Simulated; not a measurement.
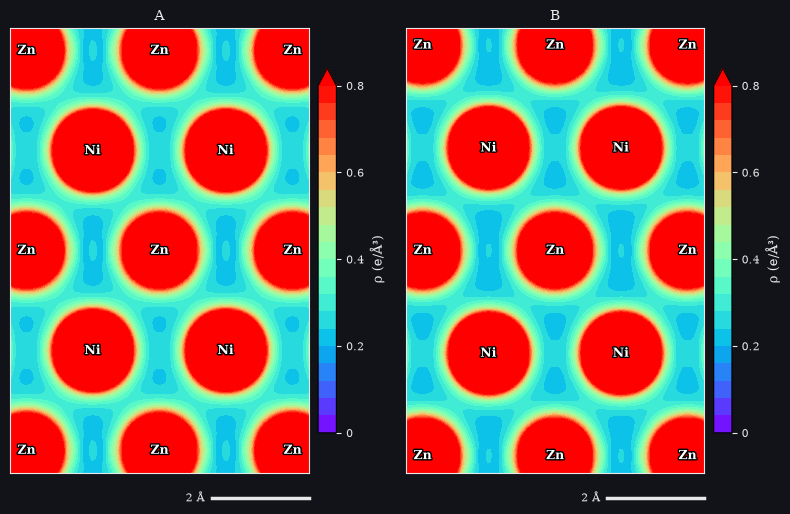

ZnNi. The valence electron density of two cells that differ in size and shape, on the (011) plane of each (indices in the axes of the calculation cell), at one length scale and on one colour scale: B has 12.1 Å³ an atom and A 11.6.

Method: DFT PBE, scalar-relativistic, plane waves, PAW.

The density is the valence pseudo-density of a PAW calculation; it isn't the true density close to the nuclei.

The larger cell:

```xyz
2
Lattice="1.9203 -1.9318 0.2123 1.9203 1.9318 0.2123 -0.3554 0.0000 3.2144" Properties=species:S:1:pos:R:3 pbc="T T T"
Zn    1.7426    0.0000    1.8196
Ni    0.0000    0.0000    0.0000
```

The smaller cell: a = 2.744 Å, b = 2.744 Å, c = 3.079 Å, α = 90.00°, β = 90.00°, γ = 90.00°.

### What changes from the larger cell to the smaller?

From the larger cell to the smaller, the shortest Ni–Ni contact goes from 2.73 to 2.74 Å; Zn–Zn goes from 2.73 to 2.74 Å; Zn–Ni goes from 2.52 to 2.48 Å, and the density at its midpoint from 0.29 to 0.31 e/Å³; the pressure goes from 0.0 to 7 GPa.

Of two timed runs behind this (PBE single point; inputs of 2 atoms), the shorter took 18 s of wall time and the longer 28 s, on 2 threads of Intel Xeon Platinum 8488C (Sapphire Rapids). The hosts were shared, and the program was a development build.
